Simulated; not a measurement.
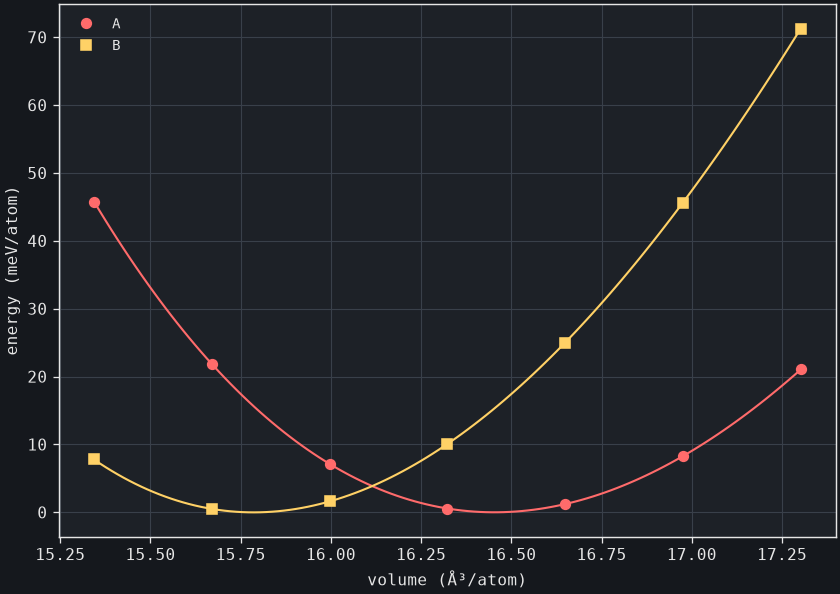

The figure compares two calculations of the energy against volume, each curve from its own zero. The first is for InRh, space group Pm-3m (No. 221).

The cell holds 2 atoms.

How it was computed, with an electronic-structure code: all-electron LAPW DFT, no spin polarisation; energies at scaled volumes of the given cell, shape and fractions fixed, counted from the fit's minimum, third-order Birch-Murnaghan fit. Level: LDA.

k mesh 8×8×8; occupations Fermi–Dirac; smearing width 0.05 eV; potentials all electron LAPW, scalar relativistic; program settings basis error eV/atom 0.001.

In the second, the level changes from LDA to r2SCAN.

### Which of A and B is the second calculation, and what did the change do?

A. The equilibrium volume rises from 15.79 to 16.45 Å³/atom (+4.2 %) and the bulk modulus falls from 190 to 170 GPa (−11 %).

V0 and the bulk modulus come from third-order Birch–Murnaghan fits.

Wall times with 2 atoms in the input: LDA equation of state, 93 s; r2SCAN equation of state, 2.1 min. They ran on one thread of Intel Xeon at 2.7 GHz. The times give a sense of scale, and aren't a controlled comparison. The hosts were shared, so the times are rough. The program was a development build.
